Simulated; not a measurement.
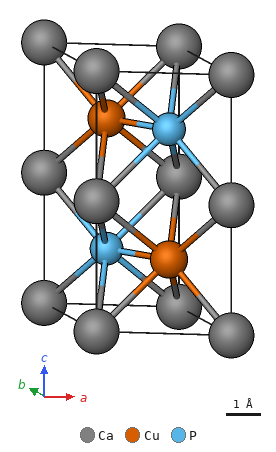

This is the input geometry for a relaxation of a crystal of CaCuP (set up in P6_3/mmc). A ball-and-stick model of the cell of the calculation, seen slightly off an axis.

Method: DFT PBE, scalar-relativistic, plane waves, PAW.

Input
```yaml
crystal:
  lattice:
    - [4.01401806, 0.0, 0.0]
    - [-2.00700903, 3.47624159, 0.0]
    - [0.0, 0.0, 7.89378452]
  atoms:
    - { symbol: Ca, position: [0.0, 0.0, 0.5] }
    - { symbol: Ca, position: [0.0, 0.0, 0.0] }
    - { symbol: Cu, position: [0.33333334, 0.66666669, 0.75] }
    - { symbol: Cu, position: [0.66666669, 0.33333334, 0.25] }
    - { symbol: P, position: [0.66666669, 0.33333334, 0.75] }
    - { symbol: P, position: [0.33333334, 0.66666669, 0.25] }
basis:
  ecutwfc: 420
kpoints:
  mp_grid: { grid: [12, 12, 6] }
hamiltonian:
  xc: pbe
scf:
  occupations: { method: gaussian, width: 0.1 }
output:
  forces: true
  stress: true
  eigenvalues: true
relax:
  adjacent_minimum: "off"
  f_tol: 0.01
  max_steps: 80
  cell: { stress_tol: 0.05 }
```

Command:
```bash
dft run input.yaml --threads 1 --pin off --max-ram 2048MiB --backend cpu --events-out ev --progress --plain --runs-dir out
```

Q: What does the optimiser find from here?

A: The atoms keep their places relative to the cell (all moves are under 0.005 Å). The volume changes by +1.6 %, with a = b 4.014 → 4.035 Å (+0.5 %), c 7.894 → 7.932 Å (+0.5 %). Some distances before and after: Ca1–Cu3 3.044 → 3.060 Å, Ca1–P5 3.044 → 3.060 Å, Cu3–P5 2.317 → 2.330 Å. The space group stays P6_3/mmc (No. 194). The energy falls by 1.1 meV per atom in 2 accepted moves (3 points after the start). All forces vanish by symmetry, so only the cell relaxes. Pressure: 1.27 GPa at the start and 0.02 GPa at the end. At 1 point the geometry stayed and the basis and grid were re-selected for the new cell (energy shift of 0.1 meV per atom at most each time).

Step by step:

```json
{"step": "0", "E − E(0), meV/atom": "0.00", "pressure, GPa": "1.27", "volume, Å³/atom": "18.358", "note": ""}
{"step": "1", "E − E(0), meV/atom": "-0.92", "pressure, GPa": "0.08", "volume, Å³/atom": "18.661", "note": ""}
{"step": "2", "E − E(0), meV/atom": "-1.08", "pressure, GPa": "0.02", "volume, Å³/atom": "18.645", "note": ""}
{"step": "3", "E − E(0), meV/atom": "-1.15", "pressure, GPa": "0.02", "volume, Å³/atom": "18.645", "note": "same geometry, new basis"}
```

The PBE cell relaxation behind this (6 atoms in its input) took 2.8 min on one thread of Arm Neoverse N1, with a peak memory of 0.6 GiB. The host was shared, so the time is rough. The program was a development build.
